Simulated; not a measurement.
A series of calculations on Bi

## 1. A change

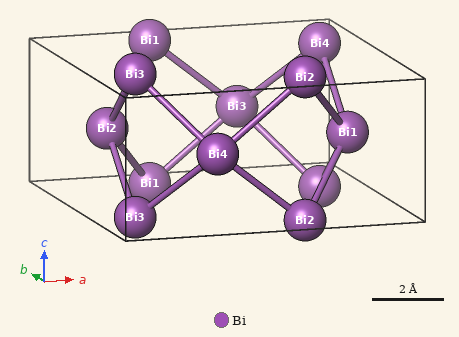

This is a symmetric starting cell of Bi. A ball-and-stick model of the conventional cell (2 times the calculation's cell), seen slightly off an axis. Lengths and directions refer to the drawn axes.

Method: DFT PBEsol, scalar-relativistic, plane waves, PAW. Settings: plane-wave cutoff 420 eV; k-point mesh 12 × 12 × 12; occupations gaussian; smearing width 0.1 eV; no spin polarisation.

Change: The cell is strained by −6.9 % along c and +2.1 % across it (volume −3.0 %) and atoms are displaced by 0.26 Å relative to the cell: Bi3 0.26 Å along [1 −1 0]. No relaxation follows. The starting cell wasn't computed here and needn't be at equilibrium, so the pressure needn't be due to the change alone.

Predict the response.

The pressure is 1.8 GPa (not all of it need come from the change, since the unchanged cell can be under pressure at this level too). The principal stresses (compression positive) are 4.7 GPa along c and 0.3 GPa across it. The largest forces, 1.3 eV/Å, act on Bi1, Bi2, Bi3 and Bi4; on Bi1 it points along [1 1 0]. The forces point straight back along the displacements (cosine −1.00). Some distances before and after: Bi–Bi 3.341 → 2.900 Å, Bi–Bi 3.315 → 3.569 Å. The space group stays I4/mcm (No. 140).

Drawn alike, the variant:

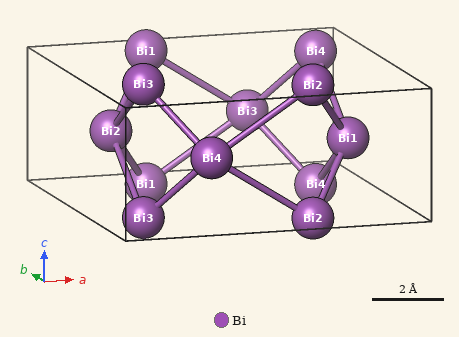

## 2. Distortion

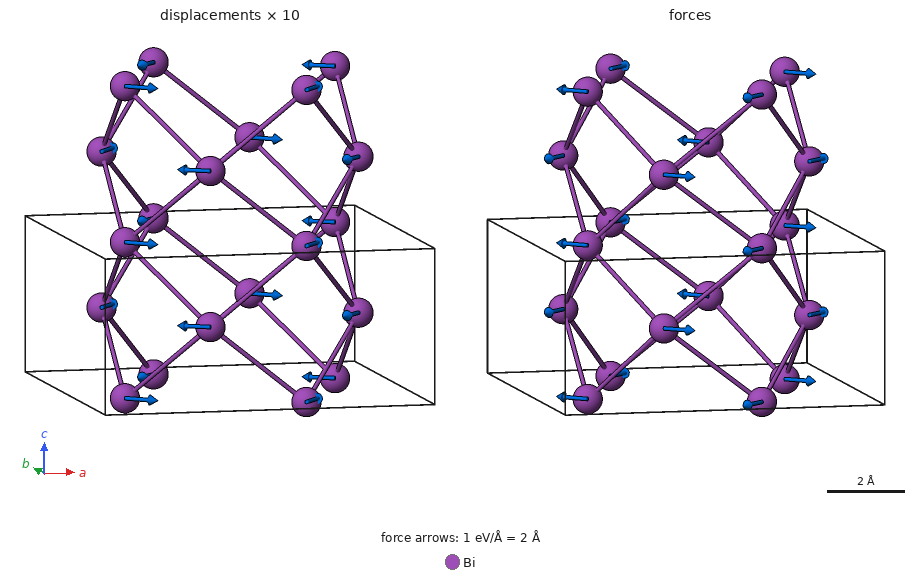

Left: a symmetric starting cell of Bi, with blue arrows for the displacements applied to it (without the part that the change of the cell carries along). Right: the displaced structure with the computed forces. Besides, the cell is strained by −1.5 % along c and −3.0 % across it (volume −7.4 %). Style: ball-and-stick. Shown: the conventional cell (2 times the calculation's cell), repeated 1 × 1 × 2 with one cell outlined, slightly off an axis. Lengths and directions refer to the drawn axes.

Level of theory: DFT PBEsol, scalar-relativistic, plane waves, PAW. Set-up: plane-wave cutoff 420 eV; k-point mesh 10 × 10 × 10; occupations gaussian; smearing width 0.1 eV; no spin polarisation.

How do the forces relate to the distortion?

Answer. Atoms are displaced by 0.10 Å relative to the cell. No relaxation follows. The starting cell wasn't computed here and needn't be at equilibrium, so the pressure needn't be due to the change alone. Among the bonded contacts that change: Bi–Bi 3.341 → 3.112 Å, Bi–Bi 3.315 → 3.339 to 3.343 Å. The space group (tolerance 0.01 Å) goes from I4/mcm (No. 140) to I4/m (No. 87). The pressure is 0.4 GPa (not all of it need come from the change, since the unchanged cell can be under pressure at this level too). The principal stresses (compression positive) are 1.6 GPa along c and −0.3 GPa across it. The largest forces, 0.49 eV/Å, act on 4 Bi atoms of the calculation's cell. The forces point straight back along the displacements (cosine −0.99).

## 3. Distortion

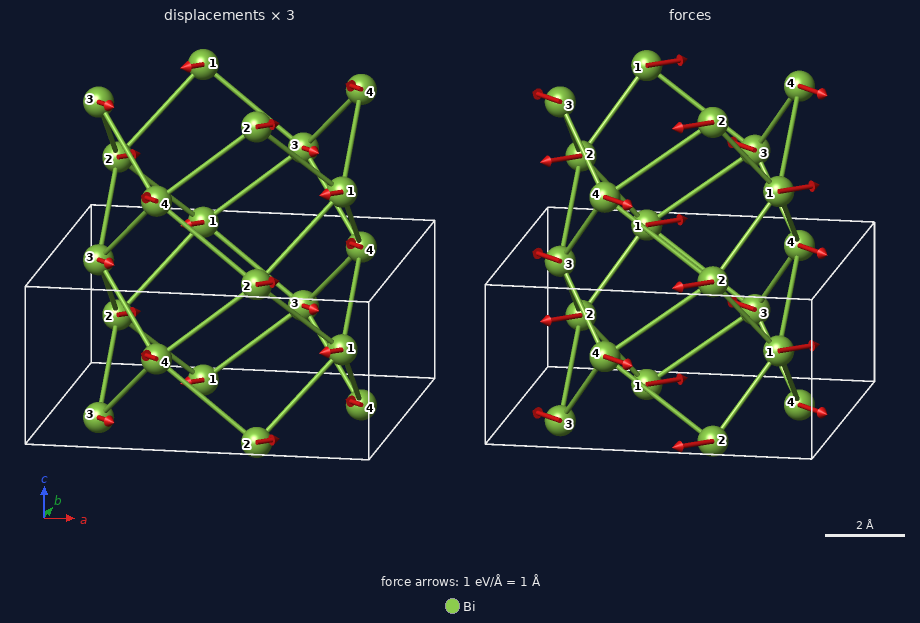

Left: a symmetric starting cell of Bi, with red arrows for the displacements applied to it (without the part that the change of the cell carries along). Right: the displaced structure with the computed forces. Besides, the cell is strained by +1.1 % along c and −4.9 % across it (volume −8.7 %). Style: ball-and-stick. Shown: the conventional cell (2 times the calculation's cell), repeated 1 × 1 × 2 with one cell outlined, slightly off an axis. Lengths and directions refer to the drawn axes.

Method: DFT PBEsol, scalar-relativistic, plane waves, PAW. Set-up: plane-wave cutoff 420 eV; k-point mesh 12 × 12 × 12; occupations gaussian; smearing width 0.1 eV; no spin polarisation.

Describe the distortion and the response.

Atoms are displaced by 0.24 Å relative to the cell: Bi1 0.24 Å along [−1 −1 0]. No relaxation follows. The starting cell wasn't computed here and needn't be at equilibrium, so the pressure needn't be due to the change alone. Near-neighbour distances before and after: Bi–Bi 3.341 → 2.906 Å, Bi–Bi 3.315 → 3.493 Å. The space group stays I4/mcm (No. 140). The pressure is 2.2 GPa (not all of it need come from the change, since the unchanged cell can be under pressure at this level too). The principal stresses (compression positive) are 3.8 GPa along c and 1.4 GPa across it. The largest forces, 1.3 eV/Å, act on Bi1, Bi2, Bi3 and Bi4; on Bi2 it points along [−1 −1 0]. The forces point straight back along the displacements (cosine −1.00).

Run times: 3 timed runs behind this (PBEsol single point; inputs of 4 atoms) took 77 s to 1.7 min of wall time each, on one thread (processor not recorded). Launch command: `dft run input.yaml --threads 1 --pin off --max-ram 1331MiB --backend cpu --events-out ev --progress --plain --runs-dir out`. The program was a development build.
